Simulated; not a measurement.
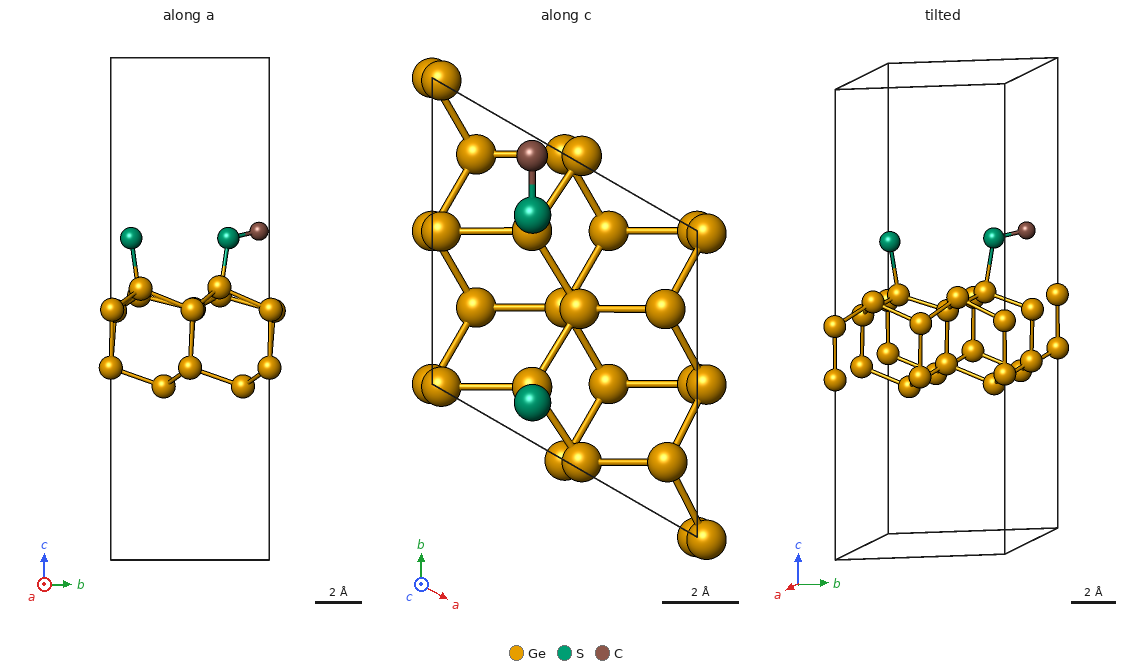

Crystal structure, ball-and-stick style, seen along the a axis, along the c axis and slightly off an axis. Thin lines show the simulation cell, with boundary atoms drawn in all their periodic places. Cell: a = 8.060 Å, b = 8.060 Å, c = 22.113 Å, α = 90.00°, β = 90.00°, γ = 120.00°.

Characterise what is shown.

The stoichiometry is Ge$_{16}$CS$_{2}$. In the cell are 16 Ge, 1 C, 2 S, which makes 1 formula unit.

Its origin is a structure based on an entry of the Crystallography Open Database, from which, or from its relaxed cell, a slab was cut and an adsorbate added. The atoms were relaxed in a fixed cell with DFT PBE+D3(BJ), scalar-relativistic, plane waves, PAW, but for eight held in place.

The PBE+D3(BJ) relaxation behind this (19 atoms in its input) took 5 min of wall time on 4 threads of Intel Xeon 6975P-C (Granite Rapids), with a peak memory of 3.6 GiB. The host was shared, so the time is rough. The program was a development build.
